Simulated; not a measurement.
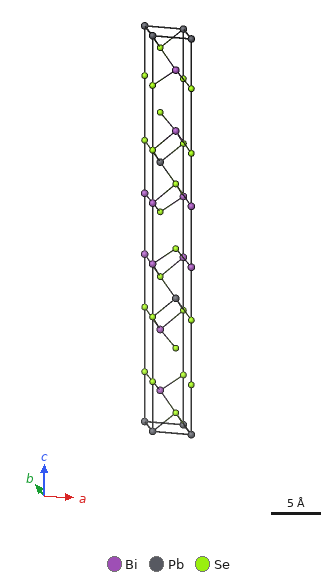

Lattice vibrations of solid Bi2PbSe4, at the zone centre. A ball-and-stick model of the conventional cell (3 times the calculation's cell), seen slightly off an axis. Lengths and directions refer to the drawn axes.

These are results of DFT PBE, scalar-relativistic, plane waves, PAW, not measurements. Set-up: plane-wave cutoff 420 eV; k-point mesh 6 × 6 × 6; occupations gaussian; smearing width 0.05 eV; no spin polarisation.

Frequencies are those without the non-analytic (LO–TO) term.

Question: Give the spectrum at this point.

Answer: The calculation's cell holds 7 atoms, so there are 18 optical modes, in 12 levels. The optical modes span 3E_g + 3A₁g + 3E_u + 3A₂u. No level is unstable.

```csv
level,symmetry,frequency (cm⁻¹),activity
1,E_g,27,Raman-active
2,A₁g,44,Raman-active
3,E_u,45,infrared-active
4,E_u,64,infrared-active
5,A₂u,82,infrared-active
6,E_g,98,Raman-active
7,E_u,128,infrared-active
8,E_g,129,Raman-active
9,A₂u,135,infrared-active
10,A₁g,147,Raman-active
11,A₂u,163,infrared-active
12,A₁g,169,Raman-active
```

The displacement patterns (one member of each degenerate set), 6 of the levels:

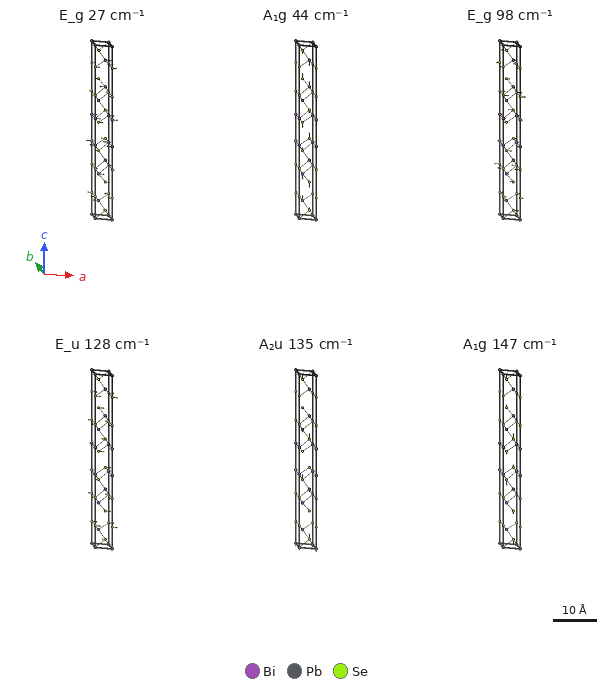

Run time: the PBE phonon run behind this took 6.4 min (wall time) on 2 threads of Arm Neoverse V1, with a peak memory of 1.5 GiB. Command: `dft run input.yaml --threads 2 --pin off --max-ram 5120MiB --backend cpu --events-out ev --progress --plain --runs-dir out`. The host was shared, and the program was a development build.
